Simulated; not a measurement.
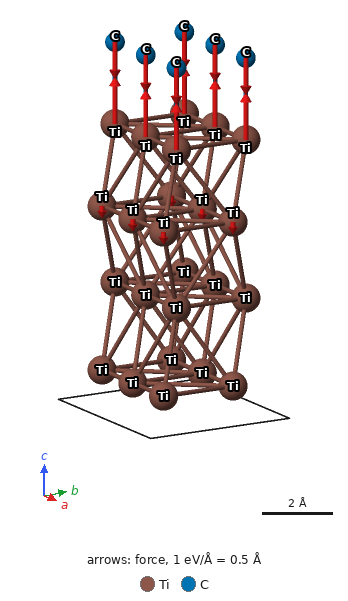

Starting geometry of a slab of composition Ti4C (cut from the P6_3/mmc phase) with the computed forces as red arrows. Style: ball-and-stick. Shown: the 3 × 2 repeat of the cell, outlined in the plane, without the vacuum, slightly off an axis.

Case: C put at a top Ti site. The slab is the (0 0 1) face of Ti with C on it. 2 atoms are held fixed.

The calculation used an electronic-structure code, DFT r2SCAN, scalar-relativistic, plane waves, PAW. Settings: plane-wave cutoff 500 eV; k-point mesh 12 × 12 × 1; occupations gaussian; smearing width 0.1 eV; no spin polarisation; dipole correction; atoms relaxed in a fixed cell; force threshold 0.03 eV/Å; at most 70 steps.

Question: What follows when this structure is relaxed?

Answer: It isn't relaxed: the largest force vector, on a Ti atom, is 2.75 eV/Å. The final displacements follow the starting forces only in part (cosine between the two patterns 0.75). Over 3 accepted moves (4 points after the start) the energy falls by 0.630 eV per cell of the calculation. Largest force component left free by the constraints: 2.8 eV/Å at the start, 0.0097 eV/Å at the end. 1 step only repeated the SCF at the same geometry. The C atom moves most: 0.34 Å along the normal (−c). By element the largest moves are C 0.34 Å, Ti 0.09 Å. The cell stays as it was. Some distances before and after: C–Ti 2.360 → 1.966 Å, Ti–Ti 2.741 → 2.859 Å, Ti–Ti 2.949 → 2.874 Å. Cost: 2.7 min on 1 thread of Arm Neoverse V2, on a shared host, peak memory 0.89 GiB.

Limits of the set-up: the periodic images lie only 2.9 Å apart, so the values are limited by the cell's size.
